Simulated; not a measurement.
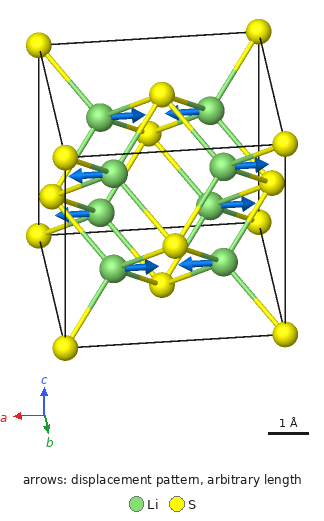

Lattice vibrations of solid Li₂S, space group Fm-3m (No. 225), at the zone centre. The optical levels lie at 335 (×3), 385 (×3) cm⁻¹. One mode is drawn. The blue arrows give the relative displacements of the atoms. A ball-and-stick model of the conventional cell (4 times the calculation's cell), seen from a free direction. Lengths and directions refer to the drawn axes.

These are results of DFT PBEsol, scalar-relativistic, plane waves, PAW, not measurements. (plane-wave cutoff 420 eV; k-point mesh 8 × 8 × 8; occupations fixed; no spin polarisation)

Frequencies are those without the non-analytic (LO–TO) term.

Question: Which of these frequencies is the drawn mode's?

Answer: The level at 385 cm⁻¹. This is the T₂g mode (triply degenerate; one member of the set is drawn), the highest optical level, Raman-active by symmetry. The S atoms stay at rest; atoms of one kind move against one another, with no net shift of their sublattice.

The PBEsol phonon run behind this took 40 s of wall time on one thread of AMD EPYC 9R45 (Zen 5), with a peak memory of 0.63 GiB. The command was `dft run input.yaml --threads 1 --pin off --max-ram 4096MiB --backend cpu --events-out ev --progress --plain --runs-dir out`. The host was shared, and the program was a development build.
